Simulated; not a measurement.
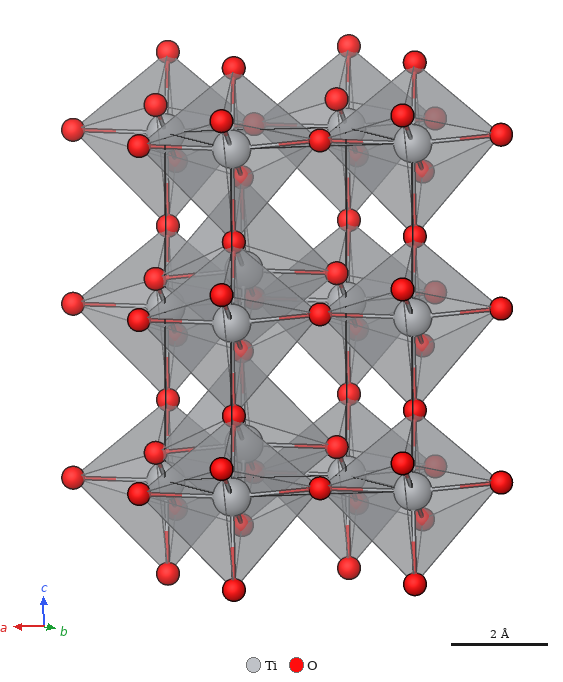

View from a general direction, drawn as a polyhedral model. Atoms at the boundary of the unit cell (the box) are drawn once for each face, edge or corner they touch. Some atoms of the next cells are drawn as well.

Notes on the structure:

- The compound is TiO₂.
- Within 0.01 Å the space group is I4_1/amd (No. 141), body-centred tetragonal: anatase.
- In the cell are 4 Ti, 8 O, which makes 4 formula units.
- The Ti atoms are each bonded to six O at about 1.9 to 2.0 Å. O is coordinated by three Ti at about 1.9 to 2.0 Å. Some metal-metal contacts may not be counted.
- The bonds build a three-dimensional framework.

It goes back to a structure as deposited in the Crystallography Open Database. The final geometry of a relaxation with the program, DFT PBE, scalar-relativistic, plane waves, PAW is shown.

Cost: a run of the PBE cell relaxation behind this (12 atoms in its input) took 2.6 min on one thread of Intel Xeon Platinum 8259CL (Skylake/Cascade Lake), with a peak memory of 0.47 GiB. The host was shared with other jobs. The program was a development build.
